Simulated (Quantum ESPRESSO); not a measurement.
**A series of single points on LaGaO3**

System: LaGaO3 (Pm-3m, 5 atoms in the cell).
Method: Kohn-Sham DFT of a periodic cell, PBE, SSSP 1.3 efficiency PBE, no spin polarisation (Quantum ESPRESSO 7.5).

The 6 runs differ only in the geometry, by an even scaling of the cell at fixed fractional positions. The structure derives from a Materials Project entry.

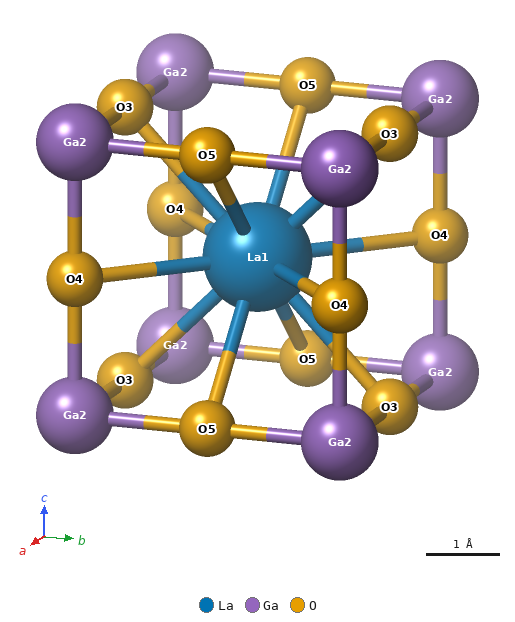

Figure 1. The structure of run 4 (ball-and-stick view of the cell of the calculation, seen slightly off an axis; atoms are numbered from 1 in the order of the input).

## Input file of run 4
```
&CONTROL
  calculation = 'scf'
  prefix = 'pwscf'
  outdir = './tmp'
  pseudo_dir = './pseudo'
  tprnfor = .true.
  tstress = .true.
  disk_io = 'low'
/
&SYSTEM
  ibrav = 0
  nat = 5
  ntyp = 3
  ecutwfc = 70
  ecutrho = 560
  nbnd = 30
  occupations = 'smearing'
  smearing = 'fd'
  degauss = 0.00367493
/
&ELECTRONS
  conv_thr = 1d-09
  electron_maxstep = 120
  mixing_beta = 0.5
/
ATOMIC_SPECIES
La   138.9055 La.paw.z_11.atompaw.wentzcovitch.v1.2.upf
Ga    69.7230 Ga.pbe-dn-kjpaw_psl.1.0.0.UPF
O     15.9990 O.pbe-n-kjpaw_psl.0.1.UPF
CELL_PARAMETERS angstrom
   3.9134560000    0.0000000000    0.0000000000
   0.0000000000    3.9134560000    0.0000000000
   0.0000000000    0.0000000000    3.9134560000
ATOMIC_POSITIONS crystal
La     0.5000000000    0.5000000000    0.5000000000
Ga     0.0000000000    0.0000000000    0.0000000000
O      0.5000000000    0.0000000000    0.0000000000
O      0.0000000000    0.0000000000    0.5000000000
O      0.0000000000    0.5000000000    0.0000000000
K_POINTS automatic
7 7 7 0 0 0
```

## File pp_density.in of run 4
```
&INPUTPP
  prefix = 'pwscf'
  outdir = './tmp'
  filplot = 'density.dat'
  plot_num = 0
/
&PLOT
  nfile = 1
  filepp(1) = 'density.dat'
  iflag = 3
  output_format = 6
  fileout = 'density.cube'
/
```

## File pp_potential.in of run 4
```
&INPUTPP
  prefix = 'pwscf'
  outdir = './tmp'
  filplot = 'potential.dat'
  plot_num = 11
/
&PLOT
  nfile = 1
  filepp(1) = 'potential.dat'
  iflag = 3
  output_format = 6
  fileout = 'potential.cube'
/
```

Command:
```bash
OMP_NUM_THREADS=1 pw.x -in pw.in > pw.out
OMP_NUM_THREADS=1 pp.x -in pp_density.in > pp_density.out
OMP_NUM_THREADS=1 pp.x -in pp_potential.in > pp_potential.out
```

Run 2 has the same physical settings and fractional positions; its lattice vectors (Å) are:
```
   3.860565    0.000000    0.000000
   0.000000    3.860565    0.000000
   0.000000    0.000000    3.860565
```

## Results, with one run withheld

```tsv
run	volume per atom (Å³)	free energy per atom, from the lowest run given (meV)	pressure (GPa)	gap on the mesh (eV)
1	11.268	29.28	12.63	3.48
2	11.508	?	?	?
3	11.747	3.56	3.77	3.44
4	11.987	0.00	0.02	3.42
5	12.227	1.78	−3.33	3.31
6	12.467	8.39	−6.35	3.08
```

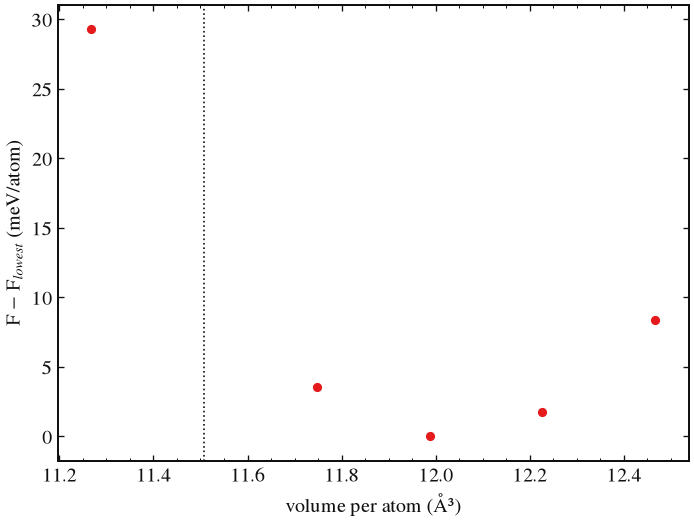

Figure 2. Free energy per atom of the runs given; the dotted line marks run 2.

What should run 2 give?

A cubic polynomial in V^(−2/3) (the Birch–Murnaghan form), fitted to the 5 runs given, misses them by at most 0.01 meV per atom. With x = V^(−2/3) − 0.19156 Å⁻², it reads F = 0.35642 + 833.55 x + 4.1154e+05 x² + 5.1684e+05 x³ (meV per atom). At run 2 it gives 13.07 meV per atom, and the run itself gives 13.10. The slope of the fit gives a pressure −dF/dV of 8.51 GPa there, and the run prints 7.96 GPa. The two needn't agree exactly: the fit is approximate, and the printed stress carries an error of its own. The fit has its minimum at 12.023 Å³ per atom, where V d²F/dV² gives 176 GPa: the bulk modulus at this level, since symmetry fixes the shape and the positions. The gap on the mesh goes, without turning, from 3.48 eV in run 1 to 3.08 eV in run 6; run 2 has 3.46 eV. These are gaps of this functional on this mesh, which can miss the band edges; they aren't the measured gap.

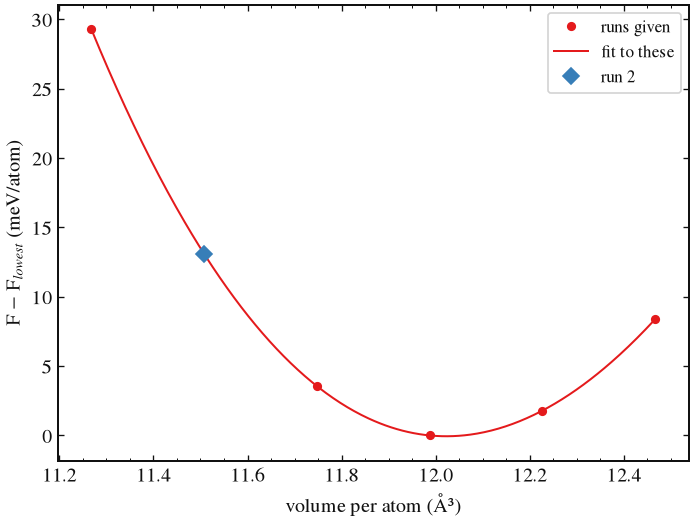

Figure 3. The fit and the withheld run.

## Some lines of the output (run 2)
```
[...]
     total energy              =    -861.67199920 Ry
     total energy              =    -861.67201207 Ry
     total energy              =    -861.67201738 Ry
     total energy              =    -861.67201669 Ry
     total energy              =    -861.67201723 Ry
     total energy              =    -861.67201736 Ry
     total energy              =    -861.67201737 Ry
     total energy              =    -861.67201734 Ry
     total energy              =    -861.67201735 Ry
     the Fermi energy is    13.5773 ev
!    total energy              =    -861.67201735 Ry
     The total energy is F=E-TS. E is the sum of the following terms:
     Computing stress (Cartesian axis) and pressure
          total   stress  (Ry/bohr**3)                   (kbar)     P=       79.58
```

Notes on the run: negative rho.

Cost: 6 timed runs behind this (PBE single point; inputs of 5 atoms) took 2.4 to 4 min of wall time each (median 3 min), on one thread of Arm Neoverse V2. The hosts were shared, so the times are rough.
